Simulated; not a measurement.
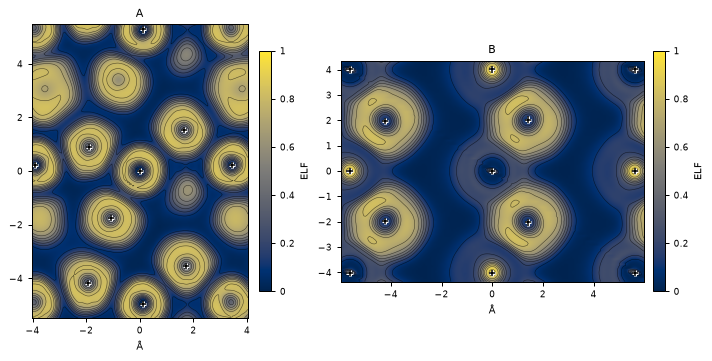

The ELF of 2 systems, each on a plane through atoms (crosses mark nuclei in the plane).

Computed with an electronic-structure code, DFT PBE, scalar-relativistic, plane waves, PAW.

System 1: Zr8SeO14 (cell with a defect), the (110) plane of the calculation cell. 

```
CELL_PARAMETERS angstrom
0.00000 -7.24200 0.00000
7.24200 0.00000 0.00000
-3.62100 3.62100 5.28244
ATOMIC_POSITIONS crystal
Zr 0.03437 0.05220 0.02760
Zr 0.52393 0.97648 0.95062
Zr 0.04452 0.49486 0.97563
Zr 0.54055 0.58536 0.04658
Zr 0.54243 0.48472 0.56571
Zr 0.03868 0.53418 0.52292
Zr 0.54576 0.00970 0.52925
Zr 0.00451 0.02078 0.46013
Se 0.41123 0.31701 0.11519
O 0.85388 0.69396 0.36461
O 0.32904 0.16145 0.37605
O 0.86926 0.16803 0.23983
O 0.67317 0.85955 0.73947
O 0.17334 0.85153 0.86058
O 0.66550 0.38262 0.82660
O 0.17830 0.37375 0.73731
O 0.40165 0.63686 0.75317
O 0.83828 0.48016 0.63188
O 0.31556 0.96935 0.61720
O 0.90644 0.12559 0.73612
O 0.11107 0.43160 0.24947
O 0.61924 0.93184 0.25041
O 0.97571 0.80483 0.11651
```

System 2: GaCuSe2, the (11̄0) plane of the conventional cell. Space group I-42d; computed without spin polarisation.

Question: Match each panel to its system.

Answer: Panel A is system 1, Zr8SeO14: the plane holds Zr and O. Panel B is system 2, GaCuSe2: the plane holds Ga, Cu and Se. Cu–Se (2.43 Å): the ELF is about 0.50 at the midpoint.

Wall-clock times: PBE relaxation (23 atoms), 5.9 min on 4 threads; PBE cell relaxation (8 atoms), 10 min on 2 threads. They ran on AMD EPYC (Zen 3). Launch command of the longer: `dft run input.yaml --threads 2 --pin off --max-ram 5120MiB --backend cpu --events-out ev --progress --plain --runs-dir out`. This isn't a like-for-like benchmark. The hosts were shared, and the program was a development build.
